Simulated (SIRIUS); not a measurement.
# HfN (Fm-3m) in SIRIUS: equation of state

How stiff is HfN in PBEsol, and what volume does it want? The cell is scaled to several volumes.

Program: SIRIUS 7.12.0. These are calculated values, not measurements. Logs are shortened: lines on timing, memory, paths and dates and some standing lists are left out, and cuts for length are marked. The log counts tension as positive stress, the text compression.

### Step 1. Starting point

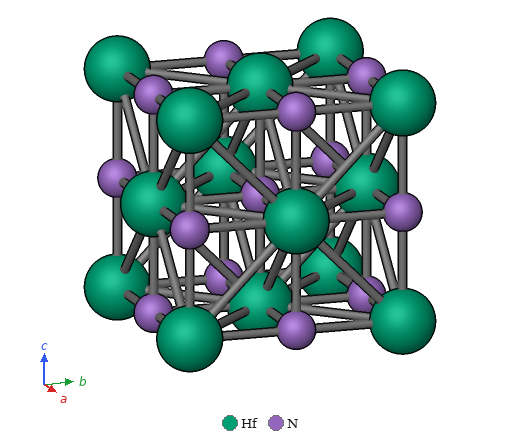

The structure, seen slightly off an axis (hafnium teal, nitrogen purple).

### Step 2. Equation of state, PBEsol, 10.79 Å³/atom (volume scaled by 0.94)

sirius.json reads:

```json
{
  "control": {
    "processing_unit": "cpu",
    "std_evp_solver_name": "lapack",
    "gen_evp_solver_name": "lapack",
    "verbosity": 2,
    "print_forces": false,
    "ortho_rf": true,
    "use_second_variation": true,
    "rmt_max": 3.0,
    "num_bands_to_print": 24,
    "save_wf": true
  },
  "parameters": {
    "electronic_structure_method": "full_potential_lapwlo",
    "xc_functionals": ["XC_GGA_X_PBE_SOL", "XC_GGA_C_PBE_SOL"],
    "core_relativity": "dirac",
    "valence_relativity": "iora",
    "num_fv_states": 25,
    "smearing": "fermi_dirac",
    "smearing_width": 0.0018374661,
    "pw_cutoff": 24,
    "gk_cutoff": 4.55,
    "lmax_apw": 13,
    "lmax_rho": 8,
    "lmax_pot": 8,
    "num_mag_dims": 0,
    "auto_rmt": 0,
    "ngridk": [10, 10, 10],
    "shiftk": [0, 0, 0],
    "num_dft_iter": 80,
    "energy_tol": 1e-07,
    "density_tol": 1e-05,
    "use_symmetry": true
  },
  "settings": {"tol_ne": 1e-10},
  "iterative_solver": {"type": "exact"},
  "mixer": {"type": "anderson", "beta": 0.5, "max_history": 8},
  "unit_cell": {
    "lattice_vectors": [[0.0, 4.176193184, 4.176193184], [4.176193184, 0.0, 4.176193184], [4.176193184, 4.176193184, 0.0]],
    "atom_types": ["Hf", "N"],
    "atom_files": {"Hf": "Hf.json", "N": "N.json"},
    "atoms": {"Hf": [[0.0, 0.0, 0.0]], "N": [[0.5, 0.5, 0.5]]}
  }
}
```

Hf.json reads:

```json
{
  "name": "hafnium",
  "symbol": "Hf",
  "number": 72,
  "mass": 178.49,
  "rmin": 1e-06,
  "rmt": 2.56,
  "nrmt": 800,
  "rinf": 17.22,
  "core": "1s2s2p3s3p3d4s4p4d",
  "valence": [
    {"basis": [{"enu": 0.31, "dme": 0, "n": 0, "auto": 0}, {"enu": 0.31, "dme": 1, "n": 0, "auto": 0}]},
    {"l": 0, "n": 1, "basis": [{"enu": 0.41, "dme": 0, "n": 0, "auto": 0}]},
    {"l": 1, "n": 2, "basis": [{"enu": 0.41, "dme": 0, "n": 0, "auto": 0}]},
    {"l": 2, "n": 3, "basis": [{"enu": 0.41, "dme": 0, "n": 0, "auto": 0}]},
    {"l": 3, "n": 4, "basis": [{"enu": 0.41, "dme": 0, "n": 0, "auto": 0}]},
    {"l": 4, "n": 5, "basis": [{"enu": 0.41, "dme": 0, "n": 0, "auto": 0}]}
  ],
  "lo": [
    {"l": 0, "basis": [{"enu": 0.41, "dme": 0, "n": 0, "auto": 0}, {"enu": 0.41, "dme": 1, "n": 0, "auto": 0}]},
    {
      "l": 0,
      "basis": [{"enu": -1.9407, "dme": 0, "n": 5, "auto": 1}, {"enu": -1.9407, "dme": 1, "n": 5, "auto": 1}]
    },
    {
      "l": 0,
      "basis": [{"enu": -1.9407, "dme": 1, "n": 5, "auto": 1}, {"enu": 0.41, "dme": 0, "n": 0, "auto": 0}]
    },
    {"l": 0, "basis": [{"enu": 0.41, "dme": 0, "n": 0, "auto": 0}, {"enu": 2.8514, "dme": 0, "n": 0, "auto": 0}]},
    {"l": 1, "basis": [{"enu": 0.41, "dme": 0, "n": 0, "auto": 0}, {"enu": 0.41, "dme": 1, "n": 0, "auto": 0}]},
    {
      "l": 1,
      "basis": [{"enu": -0.793, "dme": 0, "n": 5, "auto": 1}, {"enu": -0.793, "dme": 1, "n": 5, "auto": 1}]
    },
    {"l": 1, "basis": [{"enu": -0.793, "dme": 1, "n": 5, "auto": 1}, {"enu": 0.41, "dme": 0, "n": 0, "auto": 0}]},
    {"l": 1, "basis": [{"enu": 0.41, "dme": 0, "n": 0, "auto": 0}, {"enu": 3.2176, "dme": 0, "n": 0, "auto": 0}]},
    {"l": 2, "basis": [{"enu": 0.41, "dme": 0, "n": 0, "auto": 0}, {"enu": 0.41, "dme": 1, "n": 0, "auto": 0}]},
    {"l": 2, "basis": [{"enu": 0.41, "dme": 1, "n": 0, "auto": 0}, {"enu": 0.41, "dme": 2, "n": 0, "auto": 0}]},
    {"l": 2, "basis": [{"enu": 0.41, "dme": 0, "n": 0, "auto": 0}, {"enu": 2.7904, "dme": 0, "n": 0, "auto": 0}]},
    {"l": 3, "basis": [{"enu": 0.41, "dme": 0, "n": 0, "auto": 0}, {"enu": 0.41, "dme": 1, "n": 0, "auto": 0}]},
    {
      "l": 3,
      "basis": [{"enu": -0.1173, "dme": 0, "n": 4, "auto": 1}, {"enu": -0.1173, "dme": 1, "n": 4, "auto": 1}]
    },
    {
      "l": 3,
      "basis": [{"enu": -0.1173, "dme": 1, "n": 4, "auto": 1}, {"enu": 0.41, "dme": 0, "n": 0, "auto": 0}]
    },
    {"l": 3, "basis": [{"enu": 0.41, "dme": 0, "n": 0, "auto": 0}, {"enu": 3.95, "dme": 0, "n": 0, "auto": 0}]},
    {"l": 4, "basis": [{"enu": 0.41, "dme": 0, "n": 0, "auto": 0}, {"enu": 0.41, "dme": 1, "n": 0, "auto": 0}]},
    {"l": 4, "basis": [{"enu": 0.41, "dme": 0, "n": 0, "auto": 0}, {"enu": 3.3397, "dme": 0, "n": 0, "auto": 0}]}
  ],
  "free_atom": [... radial grid and density of the free atom, the start of the SCF ...]
}
```

N.json reads:

```json
{
  "name": "nitrogen",
  "symbol": "N",
  "number": 7,
  "mass": 14.0067,
  "rmin": 1e-06,
  "rmt": 1.54,
  "nrmt": 800,
  "rinf": 13.03,
  "core": "1s",
  "valence": [
    {"basis": [{"enu": 0.31, "dme": 0, "n": 0, "auto": 0}, {"enu": 0.31, "dme": 1, "n": 0, "auto": 0}]},
    {"l": 0, "n": 1, "basis": [{"enu": 0.2548, "dme": 0, "n": 0, "auto": 0}]},
    {"l": 1, "n": 2, "basis": [{"enu": 0.41, "dme": 0, "n": 0, "auto": 0}]},
    {"l": 2, "n": 3, "basis": [{"enu": 0.41, "dme": 0, "n": 0, "auto": 0}]},
    {"l": 3, "n": 4, "basis": [{"enu": 0.41, "dme": 0, "n": 0, "auto": 0}]}
  ],
  "lo": [
    {
      "l": 0,
      "basis": [{"enu": 0.2548, "dme": 0, "n": 0, "auto": 0}, {"enu": 0.2548, "dme": 1, "n": 0, "auto": 0}]
    },
    {
      "l": 0,
      "basis": [{"enu": 0.2548, "dme": 1, "n": 0, "auto": 0}, {"enu": 0.2548, "dme": 2, "n": 0, "auto": 0}]
    },
    {
      "l": 0,
      "basis": [{"enu": 0.2548, "dme": 0, "n": 0, "auto": 0}, {"enu": 5.3146, "dme": 0, "n": 0, "auto": 0}]
    },
    {"l": 1, "basis": [{"enu": 0.41, "dme": 0, "n": 0, "auto": 0}, {"enu": 0.41, "dme": 1, "n": 0, "auto": 0}]},
    {"l": 1, "basis": [{"enu": 0.41, "dme": 1, "n": 0, "auto": 0}, {"enu": 0.41, "dme": 2, "n": 0, "auto": 0}]},
    {"l": 1, "basis": [{"enu": 0.41, "dme": 0, "n": 0, "auto": 0}, {"enu": 6.2289, "dme": 0, "n": 0, "auto": 0}]},
    {"l": 2, "basis": [{"enu": 0.41, "dme": 0, "n": 0, "auto": 0}, {"enu": 0.41, "dme": 1, "n": 0, "auto": 0}]},
    {"l": 2, "basis": [{"enu": 0.41, "dme": 1, "n": 0, "auto": 0}, {"enu": 0.41, "dme": 2, "n": 0, "auto": 0}]},
    {"l": 2, "basis": [{"enu": 0.41, "dme": 0, "n": 0, "auto": 0}, {"enu": 6.9878, "dme": 0, "n": 0, "auto": 0}]},
    {"l": 3, "basis": [{"enu": 0.41, "dme": 0, "n": 0, "auto": 0}, {"enu": 0.41, "dme": 1, "n": 0, "auto": 0}]}
  ],
  "free_atom": [... radial grid and density of the free atom, the start of the SCF ...]
}
```

sirius_start.json reads:

```json
{
  "control": {
    "processing_unit": "cpu",
    "std_evp_solver_name": "lapack",
    "gen_evp_solver_name": "lapack",
    "verbosity": 1,
    "print_forces": false,
    "ortho_rf": true,
    "use_second_variation": true,
    "rmt_max": 3.0,
    "num_bands_to_print": 24,
    "save_wf": false
  },
  "parameters": {
    "electronic_structure_method": "full_potential_lapwlo",
    "xc_functionals": ["XC_LDA_X", "XC_LDA_C_PW"],
    "core_relativity": "dirac",
    "valence_relativity": "iora",
    "num_fv_states": 25,
    "smearing": "fermi_dirac",
    "smearing_width": 0.0055123983,
    "pw_cutoff": 24,
    "gk_cutoff": 3.64,
    "lmax_apw": 13,
    "lmax_rho": 8,
    "lmax_pot": 8,
    "num_mag_dims": 0,
    "auto_rmt": 0,
    "ngridk": [4, 4, 4],
    "shiftk": [0, 0, 0],
    "num_dft_iter": 30,
    "energy_tol": 0.01,
    "density_tol": 0.05,
    "use_symmetry": true
  },
  "settings": {"tol_ne": 1e-10},
  "iterative_solver": {"type": "exact"},
  "mixer": {"type": "anderson", "beta": 0.5, "max_history": 8},
  "unit_cell": {
    "lattice_vectors": [[0.0, 4.176193184, 4.176193184], [4.176193184, 0.0, 4.176193184], [4.176193184, 4.176193184, 0.0]],
    "atom_types": ["Hf", "N"],
    "atom_files": {"Hf": "Hf.json", "N": "N.json"},
    "atoms": {"Hf": [[0.0, 0.0, 0.0]], "N": [[0.5, 0.5, 0.5]]}
  }
}
```

Potentials or basis: all-electron FP-LAPW, apw+lo standard.

Launch:

```console
OMP_NUM_THREADS=1 sirius.scf --input=sirius_start.json --output=start.json
OMP_NUM_THREADS=1 sirius.scf --input=sirius.json --output=output.json --task=1
```

The log of the run:

```text
[info] SIRIUS version : 7.12.0
[info] number of MPI ranks           : 1
[info] MPI grid                      : 1 1
[info] maximum number of OMP threads : 1
[fft] FFT context for density and potential
[fft] =====================================
[fft]   plane wave cutoff                     : 24
[fft]   grid size                             : 48 48 48   total : 110592
[fft]   grid limits                           : -23 24   -23 24   -23 24
[fft]   number of G-vectors within the cutoff : 34015
[fft]   number of G-shells                    : 915
[fft] FFT context for coarse grid
[fft] =====================================
[fft]   plane wave cutoff                     : 9.1
[fft]   grid size                             : 20 20 20   total : 8000
[fft]   grid limits                           : -9 10   -9 10   -9 10
[fft]   number of G-vectors within the cutoff : 1837
[fft]   number of G-shells                    : 72
[unit cell] lattice vectors
[unit cell]   a1 :       0.0000000000      4.1761931840      4.1761931840
[unit cell]   a2 :       4.1761931840      0.0000000000      4.1761931840
[unit cell]   a3 :       4.1761931840      4.1761931840      0.0000000000
[unit cell] reciprocal lattice vectors
[unit cell]   b1 :      -0.7522622913      0.7522622913      0.7522622913
[unit cell]   b2 :       0.7522622913     -0.7522622913      0.7522622913
[unit cell]   b3 :       0.7522622913      0.7522622913     -0.7522622913
[unit cell] unit cell volume :       145.67054207 [a.u.^3]
[unit cell] 1/sqrt(omega)    :         0.08285412
[unit cell] MT volume        :        85.57480571 (58.75%)
[unit cell] IT volume        :        60.09573636 (41.25%)
[unit cell] number of atom types : 2
[unit cell] type id : 0 symbol : Hf mt_radius :   2.560000 num_atoms : 1
[unit cell] type id : 1 symbol :  N mt_radius :   1.540000 num_atoms : 1
[unit cell] total number of atoms : 2
[unit cell] number of symmetry classes : 2
[... 389 lines left out ...]
[diagonalize] ...
[diagonalize] ik:   42   -1.765983   -0.634283   -0.634267   -0.617648   -0.058822    0.070885    0.072095    0.072471    0.072702    0.073401    0.074083    0.075798    0.271116    0.320259    0.323644    0.539027    0.622502    0.718454    0.761023    0.805837    0.928892    0.989598    1.018764    1.146366
[diagonalize] ik:   43   -1.765852   -0.641680   -0.623236   -0.621654   -0.080899    0.071151    0.071283    0.071941    0.072947    0.073179    0.073824    0.074115    0.325635    0.342894    0.353359    0.445460    0.704394    0.717336    0.748541    0.781526    0.856664    0.913201    1.121162    1.157458
[diagonalize] ik:   44   -1.766106   -0.638276   -0.627450   -0.618557   -0.059804    0.071126    0.071790    0.072438    0.072845    0.073405    0.073957    0.075589    0.272706    0.318827    0.324901    0.530614    0.629366    0.726975    0.734734    0.818902    0.918991    0.960229    1.048692    1.139214
[diagonalize] ik:   45   -1.765946   -0.636074   -0.630604   -0.620141   -0.059535    0.071002    0.071938    0.072273    0.072976    0.073063    0.074072    0.075908    0.276498    0.319457    0.322032    0.573250    0.576362    0.737287    0.762090    0.787943    0.945071    0.983895    1.032717    1.127695
[diagonalize] ik:   46   -1.765849   -0.636124   -0.629082   -0.622757   -0.065913    0.071124    0.071701    0.071956    0.072924    0.073023    0.074112    0.075366    0.299773    0.321560    0.324689    0.525744    0.617818    0.747106    0.748949    0.780640    0.925296    0.978849    1.052910    1.144164
[generate_core_charge_density] atom class : 0
[generate_core_charge_density]   n,l,k : 1 0 1  energy :       -2394.55493282
[generate_core_charge_density]   n,l,k : 2 0 1  energy :        -408.69799226
[generate_core_charge_density]   n,l,k : 2 1 1  energy :        -390.31507299
[generate_core_charge_density]   n,l,k : 2 1 2  energy :        -346.53502011
[generate_core_charge_density]   n,l,k : 3 0 1  energy :         -92.58011241
[generate_core_charge_density]   n,l,k : 3 1 1  energy :         -84.43259274
[generate_core_charge_density]   n,l,k : 3 1 2  energy :         -75.05114571
[generate_core_charge_density]   n,l,k : 3 2 2  energy :         -61.26031437
[generate_core_charge_density]   n,l,k : 3 2 3  energy :         -59.21368624
[generate_core_charge_density]   n,l,k : 4 0 1  energy :         -18.08882379
[generate_core_charge_density]   n,l,k : 4 1 1  energy :         -14.75247291
[... 28 lines left out ...]
[find] valence_eval_sum               :      -3.74358937
[find] core_eval_sum                  :   -9238.76399495
[find] kinetic energy                 :   16937.13793921
[find] enuc                           :  -18888.62355357
[find] <rho|V^{XC}>                   :    -410.99089683
[find] <rho|E^{XC}>                   :    -312.16715940
[find] <mag|B^{XC}>                   :       0.00000000
[find] <rho|V^{H}>                    :  -25768.65462672
[find] smearing (-TS)                 :      -0.00021827
[find] SCF correction                 :      -0.00003140
[find] Total energy                   :  -15147.98011851 (Ha),  -30295.96023703 (Ry)
[find] Free energy (E-TS)             :  -15147.98033678 (Ha),  -30295.96067356 (Ry)
[find] band gap (eV)                  :       0.00000000
[find] Efermi                         :       0.53759974
[find] iteration : 7, RMS (target) : 1.0180e-06 (1.0000e-05) , energy difference (target) : -1.4990e-08 (1.0000e-07)
[find] converged after 8 SCF iterations!
[find] Charges and magnetic moments
[find] --------------------------------------------------------------------------------
[find] atom      charge    core leakage
[find] --------------------------------------------------------------------------------
[find]    0   70.326991    2.180969e-06
[find]    1    5.829722    3.053877e-06
[find] total core leakage    : 5.23484625e-06
[find] interstitial charge   : 2.843279
[find] total charge          : 78.999992
[find] Energy
[find] --------------------------------------------------------------------------------
[find] valence_eval_sum               :      -3.74358937
[find] core_eval_sum                  :   -9238.76399495
[find] kinetic energy                 :   16937.13793921
[find] enuc                           :  -18888.62355357
[find] <rho|V^{XC}>                   :    -410.99089683
[find] <rho|E^{XC}>                   :    -312.16715940
[find] <mag|B^{XC}>                   :       0.00000000
[find] <rho|V^{H}>                    :  -25768.65462672
[find] smearing (-TS)                 :      -0.00021827
[find] SCF correction                 :      -0.00003140
[find] Total energy                   :  -15147.98011851 (Ha),  -30295.96023703 (Ry)
[find] Free energy (E-TS)             :  -15147.98033678 (Ha),  -30295.96067356 (Ry)
[find] band gap (eV)                  :       0.00000000
[find] Efermi                         :       0.53759974
```

Run time: 3 min. Hardware: 1 thread of AMD EPYC, shared host; peak memory 0.64 GiB.

What came out:

```yaml
Free_energy: -412197.5438 eV
Band_gap_on_the_k_mesh: none (metal or under the smearing width)
All_electrons_inside_the_program's_atomic_spheres: Hf 70.33; N 5.83 (radii Hf 2.56, N 1.54 bohr)
```

(Continued in part 2 of 4.)
